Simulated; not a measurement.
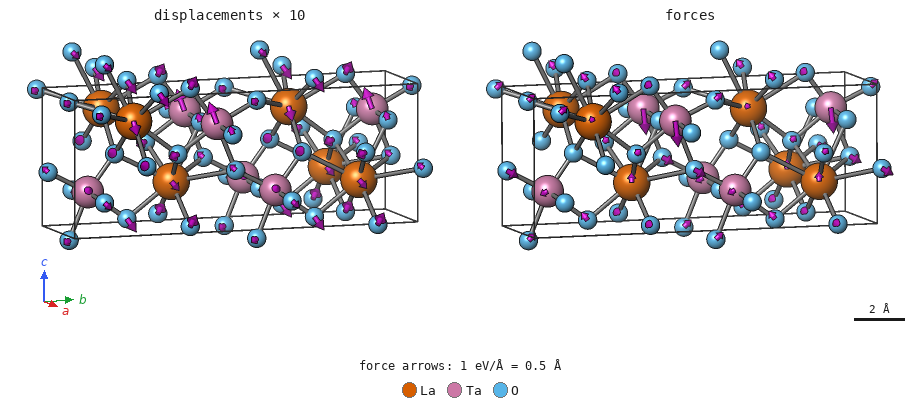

Left: a crystal of LaTaO4 (built on the LaTaO4-type type), with purple arrows for the displacements applied to it (without the part that the change of the cell carries along). Right: the displaced structure with the computed forces. Besides, the cell is strained by +1.3 % roughly along [1 −1 3], −0.2 % along [1 1 1], −1.4 % roughly along a (volume −0.4 %). Style: ball-and-stick. Shown: the conventional cell (2 times the calculation's cell), slightly off an axis. Lengths and directions refer to the drawn axes.

These are results of DFT r2SCAN, scalar-relativistic, plane waves, PAW, not measurements. (plane-wave cutoff 500 eV; k-point mesh 6 × 6 × 4; occupations gaussian; smearing width 0.05 eV; no spin polarisation)

### Where do the forces point?

Atoms are displaced by up to 0.10 Å (root mean square over those that move 0.06 Å) relative to the cell. No relaxation follows. The energy rises by 22.9 meV per atom. The pressure goes from 0.0 to 1.1 GPa. The principal stresses (compression positive) are 4.6 GPa roughly along a, 0.7 GPa along [1 2 3], −2.1 GPa roughly along [1 −1 3]. The largest force is 2.2 eV/Å, on a Ta atom. The forces mostly point back along the displacements (cosine −0.72). The gap on the k-mesh goes from 3.89 to 4.00 eV. Among the bonded contacts that change: La–O 2.535 → 2.423 to 2.525 Å, La–O 2.733 → 2.803 to 2.835 Å, O–Ta 2.041 → 2.104 to 2.134 Å, O–Ta 2.096 → 2.146 to 2.184 Å. The space group (tolerance 0.01 Å) goes from Cmc2_1 (No. 36) to P1 (No. 1).

Wall time of the runs with 12 atoms in the input: r2SCAN single point, 42 s; r2SCAN fixed-volume relaxation, 2.5 min. They ran on 4 threads of Arm Neoverse V2. Launch command: `dft run input.yaml --threads 4 --pin off --max-ram 8192MiB --backend cpu --events-out ev --progress --plain --runs-dir out`. Each time covers all that its run computed. The hosts were shared with other jobs. The program was a development build.
